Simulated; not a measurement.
```
Al N
1.0
     4.36799    0.00000    0.00000
     0.00000    0.00000   -4.36799
     0.00000    4.36799    0.00000
Al N
4 4
Direct
  0.50000 0.50000 0.00000
  0.00000 0.50000 0.50000
  0.00000 0.00000 0.00000
  0.50000 0.00000 0.50000
  0.25000 0.75000 0.25000
  0.75000 0.75000 0.75000
  0.75000 0.25000 0.25000
  0.25000 0.25000 0.75000
```

Space group F-43m; a cell that goes back to a database of computed crystals (as listed there, or changed since), not necessarily the ambient phase; computed pressure about 2 GPa in this cell.

All numbers below come from Kohn-Sham DFT of a periodic cell, B3LYP, built-in PAW.

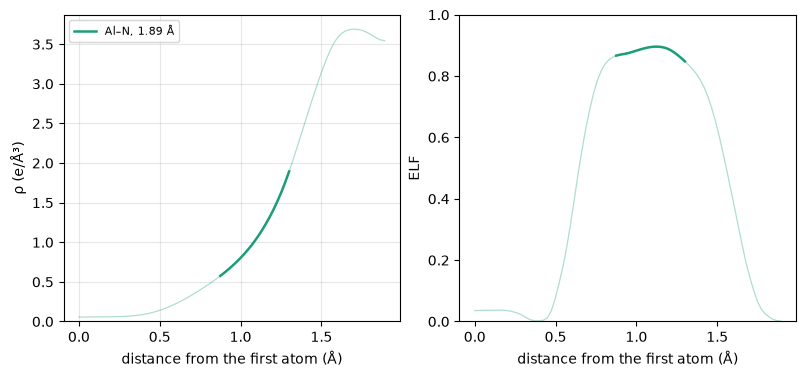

AlN. Valence pseudo-density and ELF along straight lines between neighbouring atoms. Thin, pale parts lie inside the atomic spheres.

In a PAW calculation such maps are meaningful between the atoms, not at the nuclei.

Q: What can be read from the curves?

A: Al–N (1.89 Å): ρ is about 0.7 e/Å³ halfway; the ELF peaks at about 0.90 between the atoms; a polar covalent bond.

The B3LYP single point behind this (2 atoms in its input) took 2.9 s (wall time) on 2 threads of Intel Xeon 6975P-C (Granite Rapids). Command: `dft run input.yaml --threads 2 --pin off --max-ram 5632MiB --backend cpu --events-out ev --progress --plain --runs-dir out`. The host was shared with other jobs. The program was a development build.
